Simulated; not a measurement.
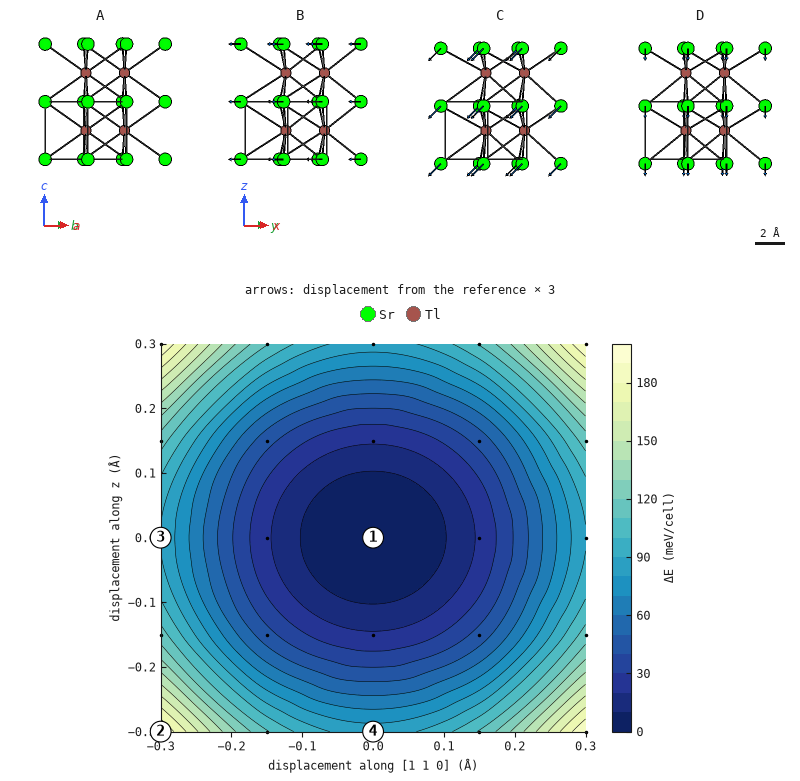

A scan of crystalline SrTl (Pm-3m): the Sr atom (one in each cell of 2 atoms) is moved over the plane of the Cartesian directions [1 1 0] and z, all else fixed. The map is interpolated between the computed points (dots). The frames are shuffled; each belongs to one numbered point. A ball-and-stick model of the cell of the calculation, repeated 1 × 2 × 2 with one cell outlined, seen nearly along the normal of the scanned plane. Blue arrows: displacements from the reference.

The calculation used DFT PBEsol, scalar-relativistic, plane waves, PAW. (plane-wave cutoff 420 eV; k-point mesh 12 × 12 × 12; occupations gaussian; smearing width 0.15 eV; no spin polarisation). Energies (free energies at the smearing named) are counted from the cell as listed in its source, which wasn't relaxed.

**Which frame belongs to which numbered point?**

Point 1 is frame A, at (0.00, 0.00) and 0.0 meV/cell; 2 is frame C, at (−0.30, −0.30) and 190.3 meV/cell; 3 is frame B, at (−0.30, 0.00) and 89.5 meV/cell; 4 is frame D, at (0.00, −0.30) and 85.7 meV/cell. In pairs of (displacement along [1 1 0] (Å); displacement along z (Å)): the lowest computed point lies at (0.00, 0.00) (0.0 meV/cell), the highest at (−0.30, −0.30), (0.30, 0.30), (0.30, −0.30), (−0.30, 0.30) (190.3 meV/cell).  Over the ranges scanned the energy rises by about as much along both axes.

Run times: 9 of the runs behind this (PBEsol single point; inputs of 2 atoms) took 7.2 to 52 s of wall time each (median 33 s), on one thread of Arm Neoverse V1. Launch command: `dft run input.yaml --threads 1 --pin off --max-ram 2560MiB --backend cpu --events-out ev --progress --plain --runs-dir out`. The hosts were shared, so the times are rough. The program was a development build.
